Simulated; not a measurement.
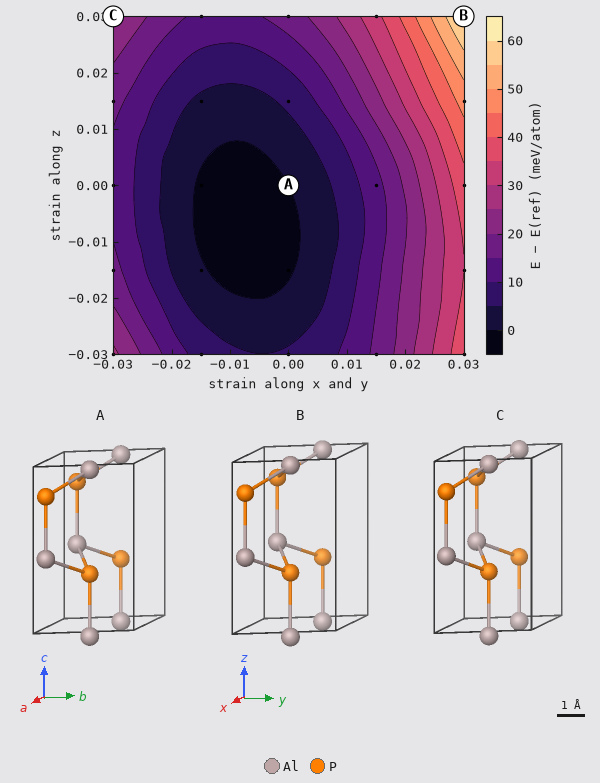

A scan of solid AlP (P6_3mc): the cell is strained equally along x and y and separately along z, with the atoms kept at their fractional coordinates. x, y and z are the Cartesian axes of the input. The map is interpolated between the computed points (dots). The lettered frames are marked on it. A ball-and-stick model of the cell of the calculation, repeated 2 × 1 × 1 with one cell outlined, seen slightly off an axis.

Level of theory: DFT LDA, scalar-relativistic, plane waves, PAW. Set-up: plane-wave cutoff 420 eV; k-point mesh 9 × 9 × 4; occupations gaussian; smearing width 0.05 eV; no spin polarisation. Energies (free energies at the smearing named) are counted from the cell as listed in its source, which wasn't relaxed.

**Describe the energy landscape.**

In pairs of (strain along x and y; strain along z): the lowest computed points lie at (−0.015, 0.000), (0.000, −0.015) (−0.5 meV/atom), the highest at (0.030, 0.030) (60.8 meV/atom). The valley is tilted: raising the in-plane strain is made harder by raising the strain along z. Over the ranges scanned the energy rises more along the first axis, the in-plane strain. The pressure runs from −7.9 GPa at (0.030, 0.030) to 7.2 GPa at (−0.030, −0.030). The frames lie at A (0.000, 0.000): 0.0 meV/atom, B (0.030, 0.030): 60.8 meV/atom, C (−0.030, 0.030): 24.8 meV/atom.

Timing: 23 of the runs behind this (LDA single point; inputs of 4 atoms) took 2.9 to 5 s of wall time each (median 3.6 s), on one thread (processor not recorded). The program was a development build.
